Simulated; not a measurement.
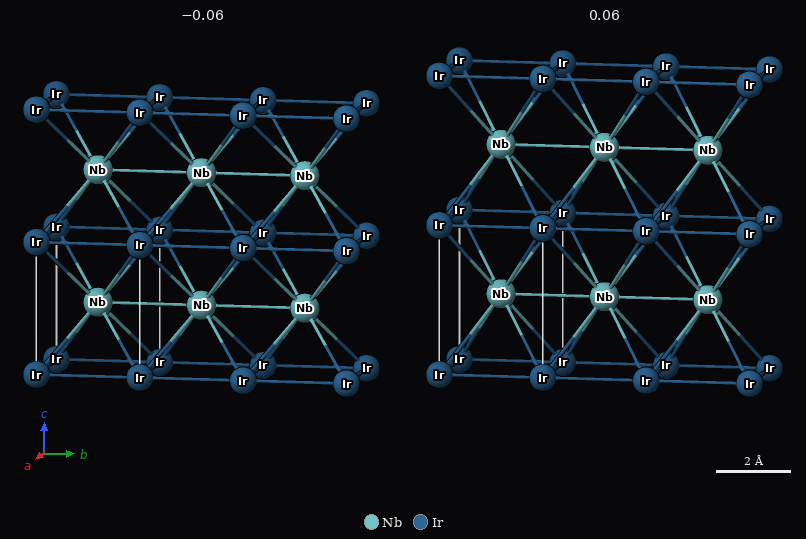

Solid NbIr (set up in P4/mmm), under strain along c alone (the other axes held, atoms fixed by symmetry), with energies (extrapolated to zero smearing) counted from the relaxed crystal, which is the row at zero. The picture shows the first and the last member. Style: ball-and-stick. Shown: the cell of the calculation, repeated 1 × 3 × 2 with one cell outlined, slightly off an axis.

Computed with an electronic-structure code: DFT PBE, scalar-relativistic, plane waves, PAW. Set-up: plane-wave cutoff 420 eV; k-point mesh 14 × 14 × 12; occupations gaussian; smearing width 0.1 eV; no spin polarisation.

| strain | energy (meV/atom) | a (Å) | c (Å) |
| --- | --- | --- | --- |
| −0.06 | 87.36 | 2.874 | 3.656 |
| −0.04 | 37.24 | 2.874 | 3.734 |
| −0.02 | ? | ? | ? |
| 0.0 | 0.00 | 2.874 | 3.890 |
| 0.02 | 8.43 | 2.874 | 3.967 |
| 0.04 | 32.01 | 2.874 | 4.045 |
| 0.06 | 68.05 | 2.874 | 4.123 |

Q: One row is withheld. What does the calculation give there?

A: A parabola through three neighbouring rows (−0.06, −0.04, 0.0) gives, with Lagrange weights, (−0.3333)(87.36) + (1.0000)(37.24) + (0.3333)(0.00) = 8.12 meV/atom. The calculation gives 8.77 meV/atom (a = 2.874 Å, c = 3.812 Å). The estimate is 0.65 meV/atom too low. From the first member to the last: Ir–Nb 2.733 → 2.895 Å.

The whole series:

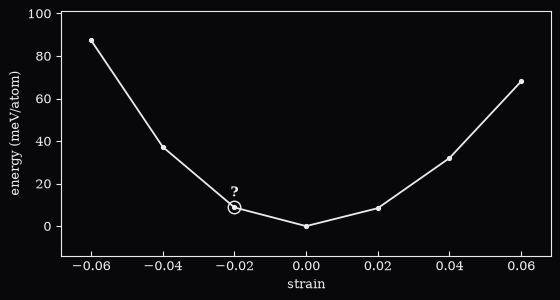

Time and hardware: 7 of the runs behind this (PBE single point; inputs of 2 atoms) took 4 to 9.4 s of wall time each (median 4.4 s), on one thread (processor not recorded). The program was a development build.
